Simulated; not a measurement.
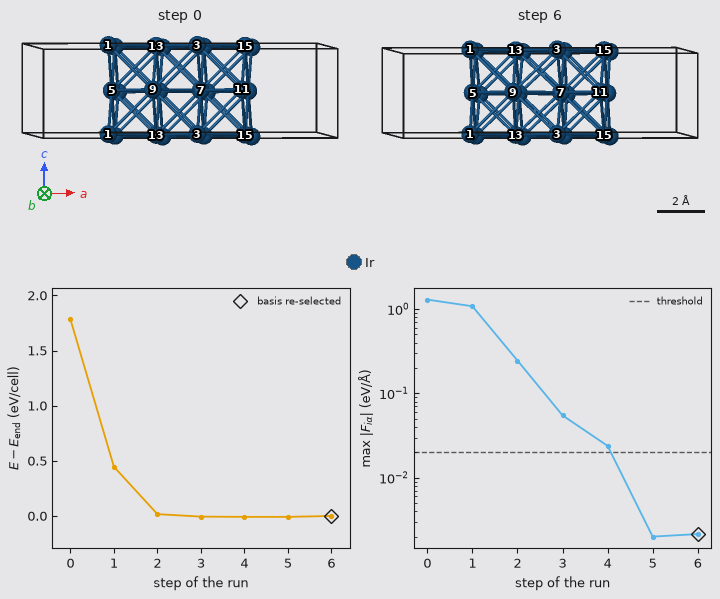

First and last geometry of a relaxation of a wire of composition Ir, with the history of the run. Style: ball-and-stick. Shown: the cell of the calculation, with the vacuum cut short, from a free direction.

Case: wire along [0 0 1], 16 atoms a period.

Method: DFT PBE, scalar-relativistic, plane waves, PAW. (plane-wave cutoff 420 eV; k-point mesh 1 × 1 × 14; occupations gaussian; smearing width 0.05 eV; no spin polarisation; cell relaxed at fixed a, b, alpha, beta, gamma; force threshold 0.02 eV/Å; at most 45 steps)

> Did the run converge, and what did it change?

It converged. Over 5 accepted moves (6 points after the start) the energy falls by 1.783 eV per cell of the calculation. Largest force component: 1.3 eV/Å at the start, 0.0021 eV/Å at the end. The SCF was repeated once at an unchanged geometry on a basis and grid sized afresh for the cell, which shifted the energy by 8.2 meV per cell of the calculation at most. The largest moves relative to the structure's centre, 0.095 Å, are those of Ir atoms. Along the periodic axis the drawn cell goes c 3.871 → 3.677 Å (−5.0 %). Some distances before and after: Ir–Ir 2.737 → 2.616 Å, Ir–Ir 2.737 → 2.660 Å, Ir–Ir 2.737 → 2.788 Å, Ir–Ir 2.737 → 2.690 Å.

```csv
step,"E − E(0), meV/atom","largest force component, eV/Å",note
0,0.00,1.2968,
1,-83.57,1.0815,
2,-110.42,0.2457,
3,-111.83,0.0549,
4,-111.96,0.0239,
5,-111.97,0.0020,
6,-111.46,0.0021,"same geometry, new basis"
```

The PBE cell relaxation behind this (16 atoms in its input) took 4.9 min of wall time on 4 threads of Arm Neoverse V2, with a peak memory of 2.9 GiB. The command was `dft run input.yaml --threads 4 --pin off --max-ram 11264MiB --backend cpu --events-out ev --progress --plain --runs-dir out`. The host was shared, and the program was a development build.
